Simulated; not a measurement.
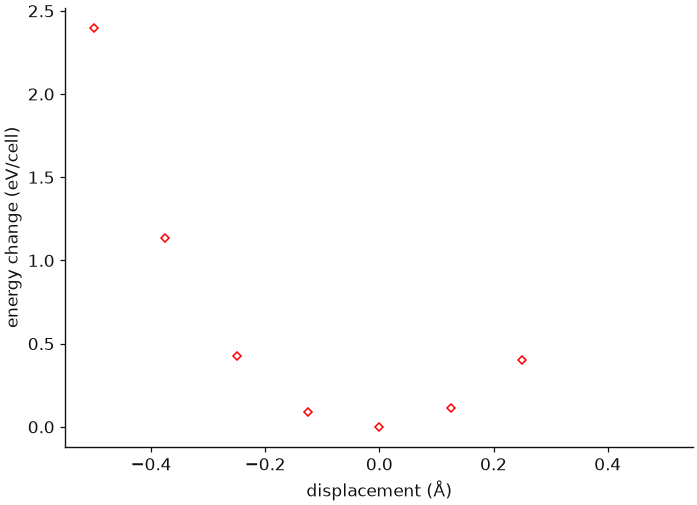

Plotted: energy change against displacement for SnO, space group Pmn2_1 (No. 31).

Structure:
```
CELL_PARAMETERS angstrom
3.35500 0.00000 0.00000
0.00000 5.67410 0.00000
0.00000 0.00000 4.22197
ATOMIC_POSITIONS crystal
Sn 0.00000 0.23191 0.51314
Sn 0.50000 0.76809 0.01314
O 0.00000 0.89125 0.73686
O 0.50000 0.10875 0.23686
```

Method: all atoms of one element of a crystal moved along a line, all else fixed, by plane-wave density functional theory with PAW datasets, free energies less that of the undisturbed cell; scalar-relativistic. Level: PBEsol, no spin polarisation.

```tsv
setting	value
wave cutoff	420 eV
k mesh	8×6×6
occupations	Gaussian
smearing width	0.05 eV
k shift	(0, 0, 0) (mesh steps)
start	as given
moved element	Sn
direction	(0.5774, 0.5774, 0.5774) (Cartesian unit vector)
```

The points at displacement 0.3750 Å, 0.4375 Å and 0.5000 Å are left out of the plot. What values does the calculation give there?

```json
{"displacement (Å)": "0.3750", "energy change (eV/cell)": "0.87"}
{"displacement (Å)": "0.4375", "energy change (eV/cell)": "1.18"}
{"displacement (Å)": "0.5000", "energy change (eV/cell)": "1.55"}
```

Note: reference crystal is not relaxed.

Run times: 10 of the runs behind this (PBEsol single point; inputs of 4 atoms) took 5.1 to 7.5 s of wall time each (median 7 s), on 1 to 2 threads of Arm Neoverse V2 (where recorded). Some hosts were shared, so the times are rough. The program was a development build.
